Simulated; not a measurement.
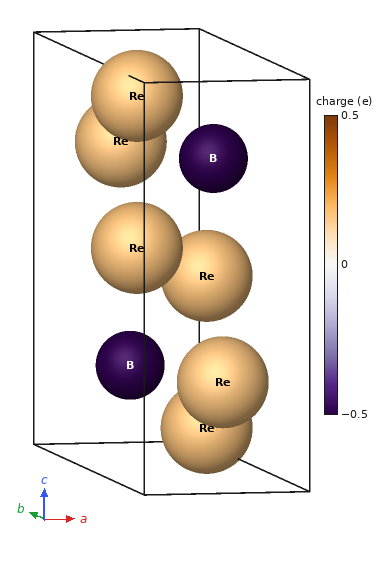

The image is a spheres-only drawing of a crystal, viewed slightly off an axis. One cell (the run's own, in a reduced setting) is outlined, and atoms on its boundary appear in each equivalent place. The atoms of this Re3B cell are coloured by their Bader charge.

Electronic-structure method: DFT PBEsol, scalar-relativistic, plane waves, PAW. Parameters: a basis cut at 420 eV, k-points about 0.19 Å⁻¹ apart, Gaussian smearing of 0.1 eV, no spin polarisation.

### Describe the charge distribution among the elements.

Most positive: Re; most negative: B. Charges: about Re +0.2 e; B -0.5 e.

The initial geometry was a structure as deposited in the Crystallography Open Database. Earlier steps of the study may have refined or changed the cell and positions. The program was used for an electronic-structure calculation on it.

At this level of theory the cell isn't at rest (stretched, at -9 GPa), so its distances can differ from those at equilibrium, the more so the softer the solid.

The PBEsol single point behind this (8 atoms in its input) needed 2.7 min of wall time on 2 threads of Arm Neoverse V2, with a peak memory of 1.8 GiB. Command: `dft run input.yaml --threads 2 --pin off --max-ram 5120MiB --backend cpu --events-out ev --progress --plain --runs-dir out`. The host was shared, and the program was a development build.
